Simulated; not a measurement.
System: Al₃GaN₄, space group P-43m, 8 atoms in the cell.

```
Al Ga N
1.0
     4.40718    0.00000    0.00000
     0.00000    4.40718    0.00000
     0.00000    0.00000    4.40718
Al Ga N
3 1 4
Direct
  0.50000 0.50000 0.00000
  0.50000 0.00000 0.50000
  0.00000 0.50000 0.50000
  0.00000 0.00000 0.00000
  0.74471 0.74471 0.25529
  0.74471 0.25529 0.74471
  0.25529 0.74471 0.74471
  0.25529 0.25529 0.25529
```

Method: DFT PBEsol, scalar-relativistic, plane waves, PAW, no spin polarisation, 6×6×6 k mesh, Gaussian smearing of 0.01 eV.

What does the optical spectrum look like?

The smallest direct gap is 3.32 eV; Im ε reaches a twentieth of its peak at about 3.6 eV. The most prominent peaks of Im ε lie at 6.7 eV (9.3), 7.7 eV (8.1), 9.8 eV (7.5) and 12.3 eV (7.2). All three diagonal components agree, so the response is isotropic. It doesn't absorb visible light: direct transitions start above 3.2 eV, in the ultraviolet.

Independent particles: no excitons or local fields.

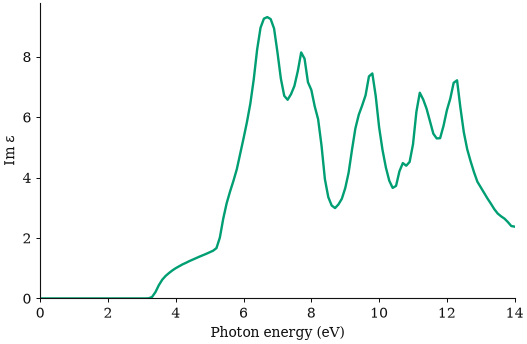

Imaginary part of the dielectric function from interband transitions, 8×8×8 mesh, 0.1 eV broadening.

The PBEsol single point behind this (8 atoms in its input) took 47 s (wall time) on 2 threads of Arm Neoverse V1, with a peak memory of 0.87 GiB. The command was `dft run input.yaml --threads 2 --pin off --max-ram 6144MiB --backend cpu --events-out ev --progress --plain --runs-dir out`. The host was shared, and the program was a development build.
